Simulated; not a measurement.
**Two runs on ZnAu**

System: ZnAu (Pm-3m, 2 atoms in the cell).
Method of the first run: DFT PBEsol, scalar-relativistic, plane waves, PAW, no spin polarisation.

The structure derives from an entry of the Crystallography Open Database. Text and figures count atoms from 1; the logs count them from 0 in places.

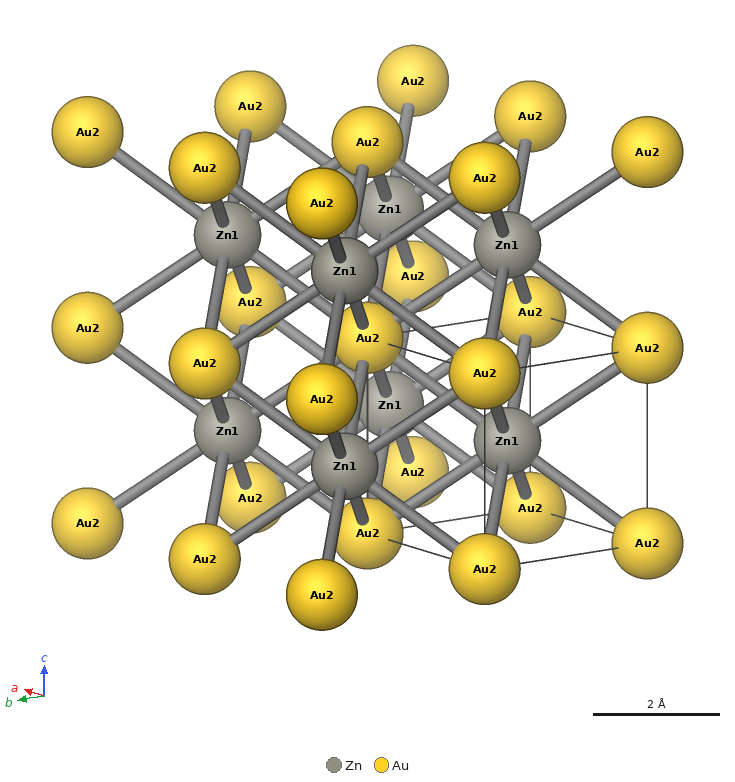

Figure 1. The structure (ball-and-stick view of the cell of the calculation, repeated 2 × 2 × 2, seen at an oblique angle; atoms are numbered from 1 in the order of the input).

**Input file, the first run**
```yaml
crystal:
  lattice:
    - [3.18618015, 0.0, 0.0]
    - [0.0, 3.18618015, 0.0]
    - [0.0, 0.0, 3.18618015]
  atoms:
    - { symbol: Zn, position: [0.5, 0.5, 0.5] }
    - { symbol: Au, position: [0.0, 0.0, 0.0] }
basis:
  ecutwfc: 420
kpoints:
  mp_grid: { grid: [14, 14, 14] }
hamiltonian:
  xc: pbesol
scf:
  occupations: { method: gaussian, width: 0.1 }
output:
  forces: true
  stress: true
  eigenvalues: true
  populations: true
```

Launched with:
```bash
dft run input.yaml --threads 1 --pin off --max-ram 1331MiB --backend cpu --events-out ev --progress --plain --runs-dir out
```

Hardware: 1 thread of an x86-64 CPU, shared host.

**Output, shortened to warnings, some set-up lines, iterations and results (the first run)**
```
Basis set: ecut = 420 eV, 619 PW (Γ), exchange–correlation on 48×48×48 points (8 copies of the dense FFT grid, shifted against one another)
Symmetry: 48 space group operations
k-points: 120 of 2744
Initial density: superposition of atomic densities (neutral atoms: chi_scale 0, normalization atom), corrected by the library's trained network
[...]
SCF iter   1: F=—  HF=-16288.412473 eV  |F-HF|=—  |Δ(HF+E_count)|=         —  Δρ=4.90e-3  dr2=4.99e-3  ethr=1.77e-3  ⟨swp⟩=5.2  Hψ=10038  notcnv=0
SCF iter   2: F=—  HF=-16288.412160 eV  |F-HF|=—  |Δ(HF+E_count)|=   3.13e-4  Δρ=1.40e-3  dr2=4.87e-4  ethr=1.61e-5  ⟨swp⟩=2.0  Hψ=4623  notcnv=0
SCF iter   3: F=—  HF=-16288.412005 eV  |F-HF|=—  |Δ(HF+E_count)|=   1.55e-4  Δρ=1.22e-3  dr2=3.71e-4  ethr=1.57e-6  ⟨swp⟩=2.0  Hψ=3735  notcnv=0
SCF iter   4: F=—  HF=-16288.411907 eV  |F-HF|=—  |Δ(HF+E_count)|=   9.86e-5  Δρ=3.66e-4  dr2=1.94e-5  ethr=1.20e-6  ⟨swp⟩=2.0  Hψ=3603  notcnv=0
SCF iter   5: F=—  HF=-16288.411895 eV  |F-HF|=—  |Δ(HF+E_count)|=   1.18e-5  Δρ=7.92e-5  dr2=4.90e-7  ethr=6.27e-8  ⟨swp⟩=2.0  Hψ=3723  notcnv=0
SCF iter   6: F=-16288.411896 eV  HF=-16288.411896 eV  |F-HF|=6.25e-9  |Δ(HF+E_count)|=   8.22e-7  Δρ=1.23e-5  dr2=1.19e-8  ethr=3.23e-10  ⟨swp⟩=6.2  Hψ=10861  notcnv=0
SCF 1 converged in 6 iterations: F = -16288.411896 eV  dr2 = 1.19e-8
SCF converged after 6 iterations
Free energy (F): -16288.411896 eV
Harris-Foulkes:  -16288.411896 eV  (|F-HF|=6.25e-9)
Internal energy: -16288.408179 eV  (E = F + TS)
E sigma→0 (E₀):  -16288.410038 eV
Entropy (-TS):   -0.003716 eV (-1.858 meV/atom)
Fermi energy:    16.037744 eV
--- Per-component energies (eV) ---
  E_band       = -193.140712
  E_kinetic    = 734.989852
  E_local      = -3333.260201  (includes V_loc(G=0)·N_el)
  E_nonlocal   = 690.899953
  E_hartree    = 1400.227339
  E_xc         = -362.408581
  E_vxc        = -327.332179  (∫ρ·V_xc dr)
  E_paw        = -11355.846685  (= ΣΔE_a)
  E_vpaw       = -758.893533  (= ΣTr[D̂ρ^β])
  E_aug_tail   = 0.000966  (compensation charges beyond the density's cutoff)
  E_ewald      = -4064.117657
  E_core_change = 1.106834  (= ΣΔE_core)
  E_smearing   = -0.003716  (= −TS)
  E_closure    = -0.000000  (closes the sum)
  Σ components = -16288.411896   (vs F -16288.411896, Δ=0.00e0)
--- Forces (eV/Å), atoms counted from 1 ---
  atom   1  Zn     0.00000000    -0.00000000    -0.00000000
  atom   2  Au     0.00000000    -0.00000000     0.00000000
  max |Σ_I F_I| component: 2.58e-29 eV/Å
--- Stress (GPa, compression-positive) ---
       -6.735179       0.000000       0.000000
        0.000000      -6.735179      -0.000000
        0.000000       0.000000      -6.735179
  P = ⅓ Tr σ = -6.7352 GPa (-67.352 kbar)
--- Löwdin populations: 2 sites ---
  site symbol       q [e]
     0     Zn     11.1746
     1     Au     19.1667
  spilling = 0.021251 (of n_electrons = 31.000000)
```

The input of the second run differs as follows (lines with − go, lines with + come):
```diff
-    - [3.18618015, 0.0, 0.0]
-    - [0.0, 3.18618015, 0.0]
-    - [0.0, 0.0, 3.18618015]
+    - [3.11345298, 0.0, 0.0]
+    - [0.0, 3.11345298, 0.0]
+    - [0.0, 0.0, 3.11345298]
-  xc: pbesol
+  xc: pbe
```

What does this change do to the results?

The total energies belong to different methods, so their difference says nothing on which is more stable or more accurate. The pressure goes from −6.74 to 9.80 GPa. The volume per atom goes from 16.17 to 15.09 Å³. The functional changes from PBEsol to PBE. The number of SCF iterations is the same.

**Output, shortened to warnings, some set-up lines, iterations and results (the second run)**
```
Basis set: ecut = 420 eV, 619 PW (Γ), exchange–correlation on 48×48×48 points (8 copies of the dense FFT grid, shifted against one another)
Symmetry: 48 space group operations
k-points: 120 of 2744
Initial density: superposition of atomic densities (neutral atoms: chi_scale 0, normalization atom), corrected by the library's trained network
[...]
SCF iter   1: F=—  HF=-16468.717806 eV  |F-HF|=—  |Δ(HF+E_count)|=         —  Δρ=1.94e-3  dr2=1.01e-3  ethr=1.77e-3  ⟨swp⟩=5.0  Hψ=10088  notcnv=0
SCF iter   2: F=—  HF=-16468.718747 eV  |F-HF|=—  |Δ(HF+E_count)|=   9.41e-4  Δρ=9.54e-4  dr2=1.71e-4  ethr=3.26e-6  ⟨swp⟩=2.1  Hψ=4806  notcnv=0
SCF iter   3: F=—  HF=-16468.718796 eV  |F-HF|=—  |Δ(HF+E_count)|=   4.88e-5  Δρ=2.41e-4  dr2=7.67e-6  ethr=5.53e-7  ⟨swp⟩=2.0  Hψ=2996  notcnv=0
SCF iter   4: F=—  HF=-16468.718794 eV  |F-HF|=—  |Δ(HF+E_count)|=   2.29e-6  Δρ=2.22e-4  dr2=9.16e-6  ethr=2.47e-8  ⟨swp⟩=2.0  Hψ=3879  notcnv=0
SCF iter   5: F=—  HF=-16468.718790 eV  |F-HF|=—  |Δ(HF+E_count)|=   3.65e-6  Δρ=3.02e-5  dr2=3.39e-7  ethr=2.47e-8  ⟨swp⟩=2.0  Hψ=3679  notcnv=0
SCF iter   6: F=-16468.718790 eV  HF=-16468.718790 eV  |F-HF|=4.54e-9  |Δ(HF+E_count)|=   5.68e-8  Δρ=5.47e-6  dr2=9.50e-9  ethr=3.23e-10  ⟨swp⟩=5.6  Hψ=9969  notcnv=0
SCF 1 converged in 6 iterations: F = -16468.718790 eV  dr2 = 9.50e-9
SCF converged after 6 iterations
Free energy (F): -16468.718790 eV
Harris-Foulkes:  -16468.718790 eV  (|F-HF|=4.54e-9)
Internal energy: -16468.715039 eV  (E = F + TS)
E sigma→0 (E₀):  -16468.716915 eV
Entropy (-TS):   -0.003751 eV (-1.875 meV/atom)
Fermi energy:    17.807502 eV
--- Per-component energies (eV) ---
  E_band       = -147.260656
  E_kinetic    = 737.574549
  E_local      = -3181.059756  (includes V_loc(G=0)·N_el)
  E_nonlocal   = 685.656242
  E_hartree    = 1348.163085
  E_xc         = -366.872167
  E_vxc        = -329.516755  (∫ρ·V_xc dr)
  E_paw        = -11533.126570  (= ΣΔE_a)
  E_vpaw       = -756.243837  (= ΣTr[D̂ρ^β])
  E_aug_tail   = 0.000988  (compensation charges beyond the density's cutoff)
  E_ewald      = -4159.051410
  E_smearing   = -0.003751  (= −TS)
  E_closure    = -0.000000  (closes the sum)
  Σ components = -16468.718790   (vs F -16468.718790, Δ=0.00e0)
--- Forces (eV/Å), atoms counted from 1 ---
  atom   1  Zn     0.00000000     0.00000000     0.00000000
  atom   2  Au    -0.00000000     0.00000000    -0.00000000
  max |Σ_I F_I| component: 7.14e-29 eV/Å
--- Stress (GPa, compression-positive) ---
        9.804791       0.000000       0.000000
        0.000000       9.804791       0.000000
        0.000000       0.000000       9.804791
  P = ⅓ Tr σ = 9.8048 GPa (98.048 kbar)
--- Löwdin populations: 2 sites ---
  site symbol       q [e]
     0     Zn     11.1597
     1     Au     19.1574
  spilling = 0.022028 (of n_electrons = 31.000000)
```

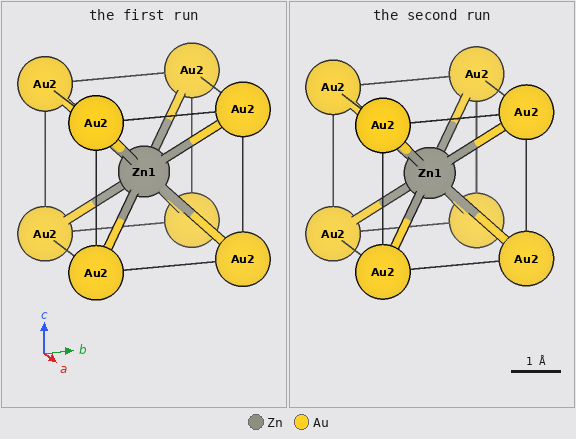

Figure 2. The two input geometries at one scale (ball-and-stick view of the cell of the calculation, seen slightly off an axis). The atoms keep their places relative to the cell (all moves are under 0.005 Å). The drawn cell changes as follows: a = b = c 3.186 → 3.113 Å (−2.3 %); the volume changes by −6.7 %. Among the contacts that change: Zn1–Au2 2.759 → 2.696 Å.

**The two runs side by side**

| quantity | the first run | the second run |
| --- | --- | --- |
| outcome | converged | converged |
| free energy per atom (eV) | −8144.2059 | −8234.3594 |
| energy per atom, smearing taken to zero (eV) | −8144.2050 | −8234.3585 |
| gap on the mesh (eV) | 0.00 | 0.00 |
| pressure (GPa) | −6.74 | 9.80 |
| volume per atom (Å³) | 16.17 | 15.09 |
| largest force (eV/Å) | 0.000 | 0.000 |
| SCF iterations | 6 | 6 |
| irreducible k-points | 120 | 120 |
| plane waves at Γ | 619 | 619 |
| wall time (shared host) | 2.5 s | 2.3 s |

For both runs: Spin–orbit coupling is left out, which matters for Au. For the first run: The cell is under a tension of 6.7 GPa at this level, so it is not at its volume of zero pressure. For the second run: The cell is under a pressure of 9.8 GPa at this level, so it is not at its volume of zero pressure.
